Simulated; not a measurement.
Here is a crystal structure:

```cif
data_structure
_symmetry_space_group_name_H-M 'P 1'
_symmetry_Int_Tables_number 1
_cell_length_a 2.8996
_cell_length_b 2.8996
_cell_length_c 4.6177
_cell_angle_alpha 90.000
_cell_angle_beta 90.000
_cell_angle_gamma 120.000
_cell_volume 33.62
loop_
_atom_site_label
_atom_site_type_symbol
_atom_site_fract_x
_atom_site_fract_y
_atom_site_fract_z
_atom_site_occupancy
Ru1 Ru 0.33333 0.66667 0.25000 1
Ru2 Ru 0.66667 0.33333 0.75000 1
```

What does this file describe?

The element is ruthenium. It is primitive hexagonal, space group P6_3/mmc (No. 194). The arrangement is known as hexagonal close-packed (Mg type). The cell holds two atoms. The Ru atoms are each bonded to twelve Ru in an anticuboctahedral arrangement at 2.85 to 2.90 Å. The bonds build a three-dimensional framework.

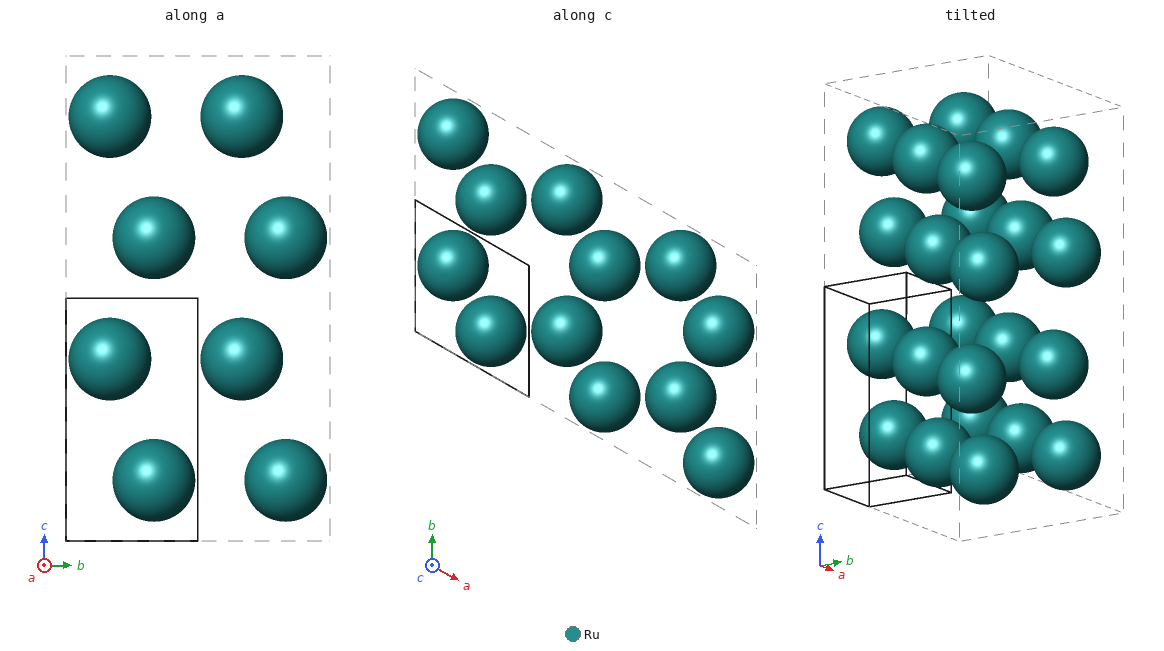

Spheres-only drawing of the structure, looking along the a axis, along the c axis and slightly off an axis. The picture spans 3×2×2 cells, one conventional unit cell being drawn with solid lines.

The structure was taken from a structure as deposited in the Crystallography Open Database, with elements exchanged, so it need not be a known form of the compound. The cell was then strained or its atoms displaced on purpose. The program was used for an electronic-structure calculation on it.

At this level of theory the cell isn't at rest (stretched, at -38 GPa), so its distances can differ from those at equilibrium, the more so the softer the solid.

Cost: the PBE single point behind this (2 atoms in its input) needed 12 s on one thread (processor not recorded). Launch command: `dft run input.yaml --threads 1 --pin off --max-ram 1331MiB --backend cpu --events-out ev --progress --plain --runs-dir out`. The program was a development build.
